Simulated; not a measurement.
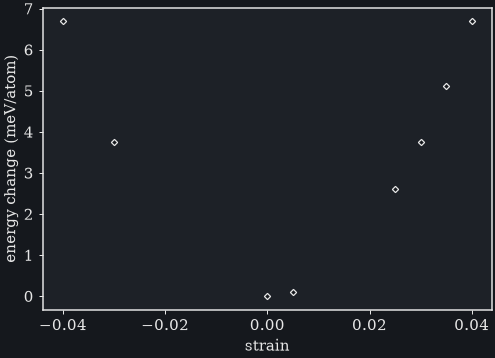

The picture above shows the energy change against strain for MgO, space group P6_3/mmc (No. 194).

Structure:
```xyz
4
Lattice="3.4841 0.0000 0.0000 -1.7421 3.0173 0.0000 0.0000 0.0000 4.1857" Properties=species:S:1:pos:R:3 pbc="T T T"
Mg    1.7421    1.0058    3.1393
Mg    0.0000    2.0115    1.0464
O     1.7421    1.0058    1.0464
O     0.0000    2.0115    3.1393
```

Calculation: homogeneous strain of a crystal along one Voigt pattern with engineering shear, fractional coordinates fixed, by plane-wave density functional theory with PAW datasets, free energies less that of the undisturbed cell; scalar-relativistic. Level: r2SCAN, no spin polarisation.

wave cutoff 500 eV; k mesh 6×6×6; occupations Gaussian; smearing width 0.05 eV; k shift (0, 0, 0) (mesh steps); start relaxed; strain pattern (0, 0, 0, 0, 1, 0) (xx yy zz yz xz xy with engineering shear).

The points at strain −0.03, −0.01, 0.02 and 0.04 follow from computed ones by symmetry.

The points at strain −0.020, −0.010, 0.010, 0.015 and 0.020 are left out of the plot. What values does the calculation give there?

```
strain  energy change (meV/atom)
-0.020                      1.67
-0.010                      0.42
 0.010                      0.42
 0.015                      0.94
 0.020                      1.67
```

Timing: 8 of the runs behind this (r2SCAN single point; inputs of 4 atoms) needed 4.6 to 7.8 s of wall time each (median 6.7 s), on one thread of Arm Neoverse V2. Launch command: `dft run input.yaml --threads 1 --pin off --max-ram 2560MiB --backend cpu --events-out ev --progress --plain --runs-dir out`. The hosts were shared, so the times are rough. The program was a development build.
